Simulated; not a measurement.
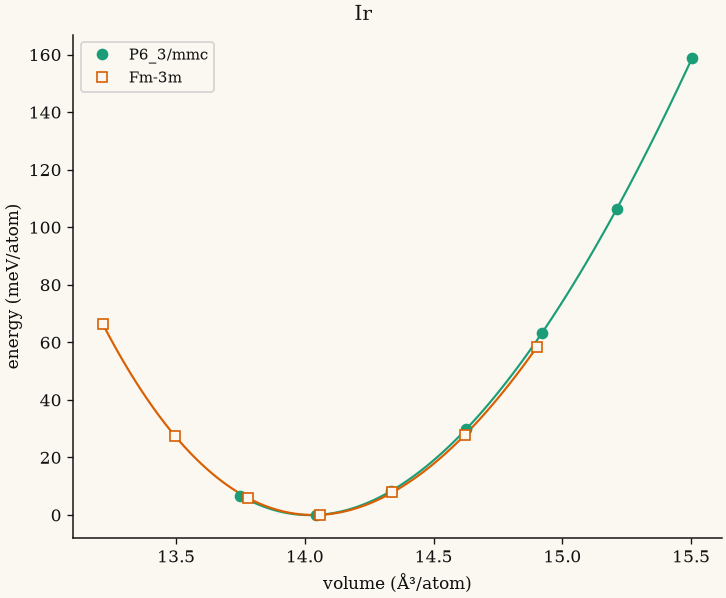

The figure shows the energy against volume, with one curve for each structure, for Ir. Each energy curve has its own zero, so the curves don't rank the structures.

Computed with an electronic-structure code: plane-wave DFT, no spin polarisation; energies at scaled volumes of the given cell, shape and fractions fixed, counted from the fit's minimum, third-order Birch-Murnaghan fit. Level: HSE06.

- occupations: Fermi–Dirac
- smearing width: 0.05 eV
- potentials: built-in PAW
- wave cutoff: 420 eV
- density cutoff: 1680 eV

Settings that differ: P6_3/mmc: k mesh 6×6×4; Fm-3m: k mesh 8×8×8.

The numbers behind the figure:

P6_3/mmc:
```
volume (Å³/atom)  energy (meV/atom)
           13.75                  7
           14.04                  0
           14.33                  8
           14.63                 30
           14.92                 63
           15.21                107
           15.50                159
```

Fm-3m:
```
volume (Å³/atom)  energy (meV/atom)
           13.22              66.32
           13.50              27.40
           13.78               5.97
           14.06               0.05
           14.34               7.86
           14.62              27.82
           14.90              58.52
```

Keep in mind: coarse k mesh; the atomic fractions, and in a volume scan the shape, are frozen while scaling, which makes layered, chain and framework solids too stiff.

Of two timed runs behind this (HSE06 equation of state), the shorter took 73 s of wall time and the longer 2.2 min, on 2 threads of AMD EPYC 7R13 (Zen 3). The hosts were shared, and the program was a development build.
